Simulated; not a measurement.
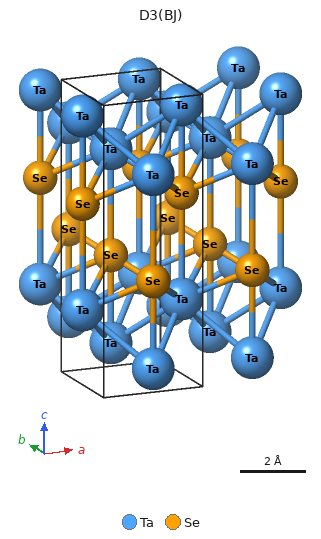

Crystalline Ta$_{2}$Se (set up in P4/nmm), relaxed (cell and atoms) with several dispersion corrections. The picture shows the result with D3(BJ). The picture is a ball-and-stick view of the cell of the calculation, repeated 2 × 2 × 1 with one cell outlined, seen slightly off an axis.

Computed with an electronic-structure code: PBEsol, built-in PAW. Settings: plane-wave cutoff 420 eV; k-point mesh 8 × 8 × 3; occupations fermi-dirac; smearing width 0.05 eV; no spin polarisation; cell and atoms relaxed; force threshold 0.01 eV/Å.

```tsv
dispersion correction	volume (Å³/atom)	a (Å)	c (Å)
D3(BJ)	17.242	3.327	9.348
D3(BJ)-ATM	17.416	3.332	9.414
D4	?	?	?
none	18.480	3.356	9.844
```

Fill in the missing row.

Answer. With D4 the volume falls between D3(BJ)-ATM (17.416) and none (18.480). The calculation gives 17.962 Å³/atom (a = 3.346 Å, c = 9.624 Å). In order of volume: D3(BJ) < D3(BJ)-ATM < D4 < none; the spread is 7.2 %.

Whether another phase lies lower wasn't checked.

Limits of the set-up: without a dispersion correction the spacing of layers or molecules that only dispersion holds together is unreliable.

Cost: 4 timed runs behind this (inputs of 6 atoms) needed 88 s to 1.8 min of wall time each, on 2 threads of Intel Xeon at 2.5 GHz (Skylake/Cascade Lake). Among them: PBEsol cell relaxation, 88 s; PBEsol+D4 cell relaxation, 1.8 min. The times give a sense of scale, and aren't a controlled comparison. The hosts were shared with other jobs. The program was a development build.
